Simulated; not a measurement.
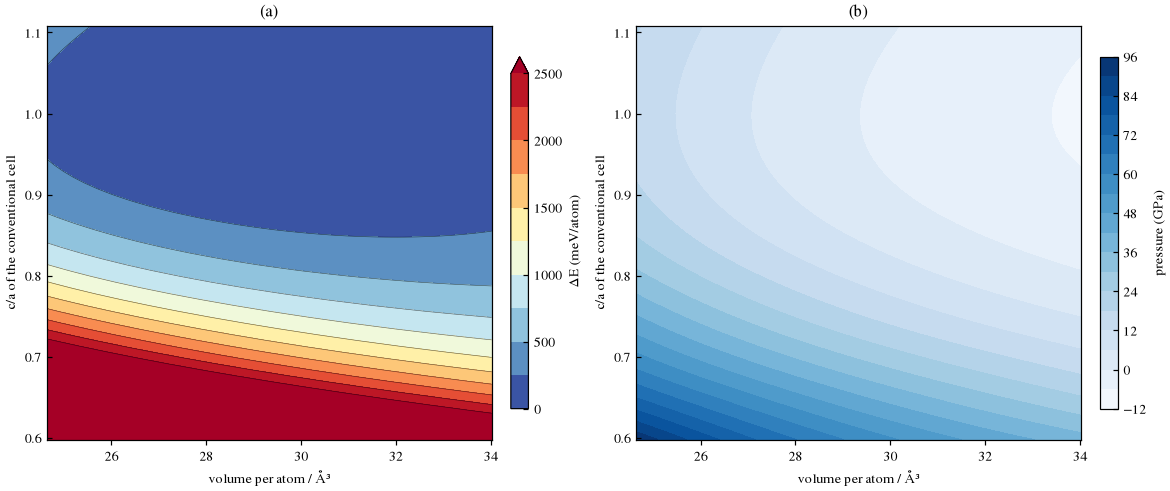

YTe (Fm-3m, No. 225; 2 atoms in the cell). The energy is mapped over volume and the cell's shape. The first coordinate is: volume per atom; the second: c/a of the conventional cell. Nothing is relaxed (symmetry fixes all fractional coordinates). The scan uses a 5 × 7 grid. Points are written as (first, second). Energies are in meV/atom, from the lowest grid point. These are results of an electronic-structure code, DFT PBE, scalar-relativistic, plane waves, PAW, not measurements. Settings: cutoff 420 eV, k-mesh 14×14×14, gaussian smearing 0.15 eV, no spin polarisation.

Panel (a) is the energy; panel (b) is the computed pressure, in GPa.

In the figure: filled contours, one colour for all values above the top of the scale. Between grid points the surface is interpolated.

### How does the pressure vary over the map, and what is it at the lowest grid point?

It runs from −7 GPa at (34.02 Å³, 1.000) to 95 GPa at (24.64 Å³, 0.598). At the lowest grid point, (29.33 Å³, 1.000), it is 0 GPa. The pressure is minus the slope of the energy with volume, so it vanishes at the true minimum, which need not be a grid point.

The run behind this (2 atoms in its input) took 3.7 min (wall time) on one thread of Intel Xeon 6975P-C (Granite Rapids). Command: `dft run input.yaml --threads 1 --pin off --max-ram 2048MiB --backend cpu --events-out ev --progress --plain --runs-dir out`. The host was shared with other jobs. The program was a development build.
